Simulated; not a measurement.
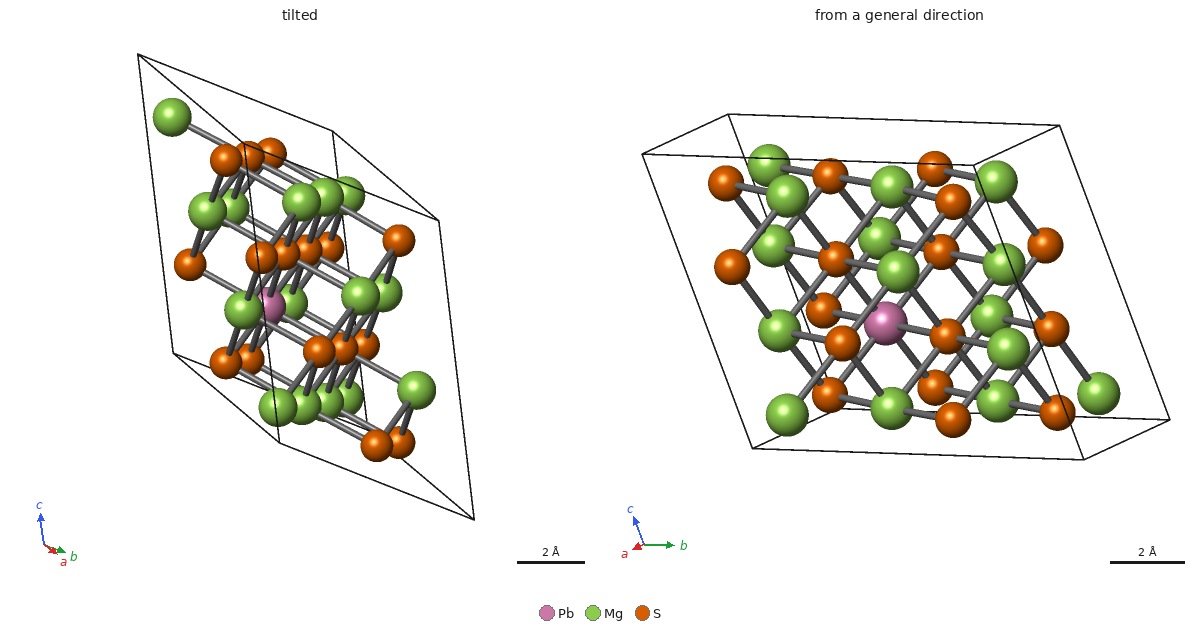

The crystal in a ball-and-stick representation, seen slightly off an axis and from a general direction. Atoms at the boundary of the supercell (the box) are drawn once for each face, edge or corner they touch. The host is MgS, in a cell of 32 sites, and the cell carries a charge of +2.

### How does this supercell depart from the perfect host?

Lead on a magnesium site (a substitutional impurity). It is bonded to six S in an octahedral arrangement at about 2.6 Å.

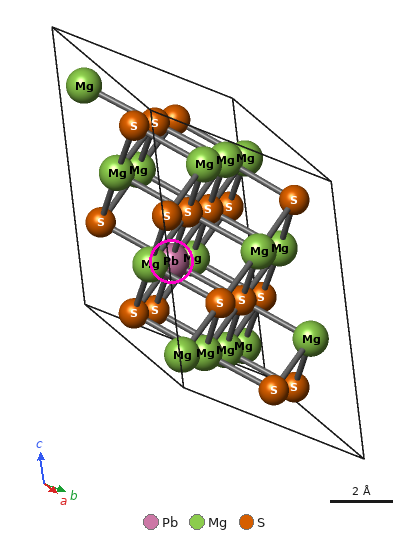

The same cell with a ring at the defect's site.

The atoms were relaxed in the host's cell with DFT PBE, scalar-relativistic, plane waves, PAW.

The PBE relaxation behind this (32 atoms in its input) took 7.4 s of wall time on 4 threads (processor not recorded). The program was a development build.
